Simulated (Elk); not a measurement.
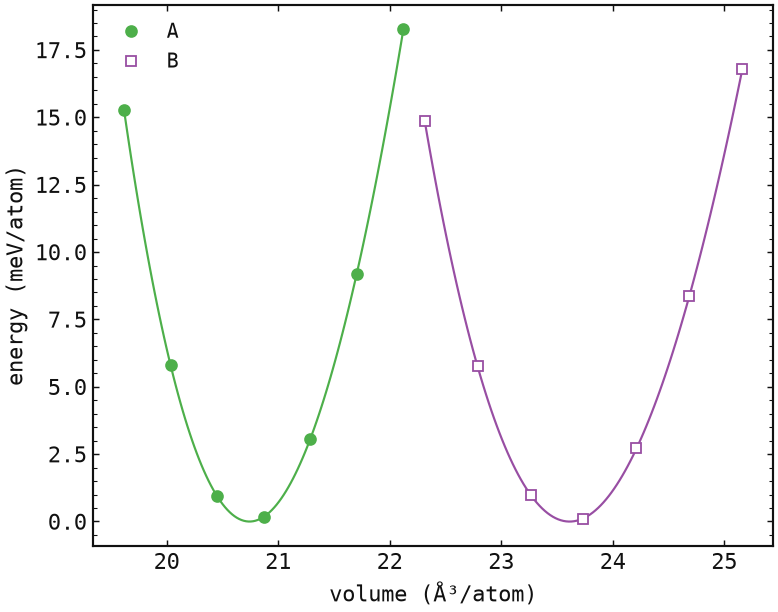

The figure compares two calculations of the energy against volume, each curve from its own zero. The first is for CdS, space group Fm-3m (No. 225).

The cell holds 2 atoms.

How it was computed, with Elk 11.2.3 (patched build): all-electron LAPW DFT, no spin polarisation; energies at scaled volumes of the given cell, shape and fractions fixed, counted from the fit's minimum, third-order Birch-Murnaghan fit. Level: PBE.

```json
{"setting": "k mesh", "value": "8×8×8"}
{"setting": "occupations", "value": "Fermi–Dirac"}
{"setting": "smearing width", "value": "0.05 eV"}
{"setting": "potentials", "value": "APW+lo converged"}
{"setting": "program settings", "value": "rgkmax 10"}
```

In the second, S is replaced by Se on all its sites, which gives CdSe in the same structure.

Which of A and B is the second calculation, and what did the change do?

B. The equilibrium volume rises from 20.74 to 23.61 Å³/atom (+14 %) and the bulk modulus falls from 72.1 to 59.8 GPa (−17 %).

V0 and the bulk modulus come from third-order Birch–Murnaghan fits.

Timing: of two timed runs behind this (PBE single point; inputs of 2 atoms), the shorter took 2.8 min of wall time and the longer 3 min, on 4 threads of Arm Neoverse V1. Launch command: `OMP_NUM_THREADS=4 elk`. The hosts were shared with other jobs, which can slow a run.
